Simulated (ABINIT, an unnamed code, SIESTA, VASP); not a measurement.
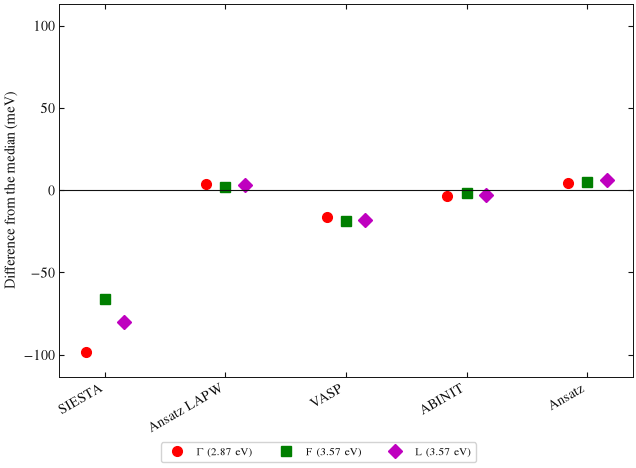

Direct gap at each named k point, for TiO₂, space group R-3m (No. 166), 3 atoms in the primitive cell; a = 2.995 Å, c = 20.945 Å (hexagonal axes). Five runs by four programs used PBE (no spin polarisation, no spin-orbit coupling) on the same cell and 10×10×10 k mesh. The plot shows each result less the median of the plane-wave and all-electron runs, which the legend gives. In reduced coordinates of the cell that was run, F is (0.5, 0.5, 0) and L is (0.5, 0, 0). The smallest gap over all k points computed is less than these values: 2.69 eV in the unnamed code, from the valence top at (0, 0.1, −0.2) in reduced coordinates to the conduction bottom at Γ.

What spread should one expect between these programs?

The plane-wave and all-electron programs (unnamed code, ABINIT, unnamed-code LAPW and VASP) agree within 25 meV at these points. SIESTA departs by up to −99 meV (at Γ).

```
    program          kind  valence electrons  Γ (eV)  F (eV)  L (eV)
     SIESTA   local basis                 24   2.771   3.500   3.494
unnamed-code LAPW  all-electron                  –   2.873   3.568   3.577
       VASP   plane waves                 24   2.853   3.547   3.556
     ABINIT   plane waves                 24   2.866   3.564   3.571
    unnamed   plane waves                 24   2.874   3.571   3.580
```

Settings. PseudoDojo 0.4 standard (PBE files), Fermi-Dirac smearing of 0.05 eV (SIESTA 5.4.2). all-electron LAPW, Fermi-Dirac smearing of 0.05 eV (unnamed code). VASP PAW PBE potentials, release 64 (Ti_sv, O), 520 eV cutoff, Fermi-Dirac smearing of 0.05 eV (VASP). JTH PAW PBE v2.0, 626 eV cutoff, Fermi-Dirac smearing of 0.05 eV (ABINIT 10.8.3 (patched build)). Unnamed-code PAW, 420 eV cutoff, Fermi-Dirac smearing of 0.05 eV (unnamed code).

LDA, GGA and most meta-GGA functionals understate gaps. The usual form of TiO2 is rutile or anatase. SIESTA: the basis of atomic orbitals isn't converged, which shifts gaps and empty levels.

Wall time of the runs with 3 atoms in the input: PBE single point in the unnamed code (2 runs), 4 to 67 s each on 2 threads. The times give a sense of scale. The hosts were shared, and the unnamed code was a development build.
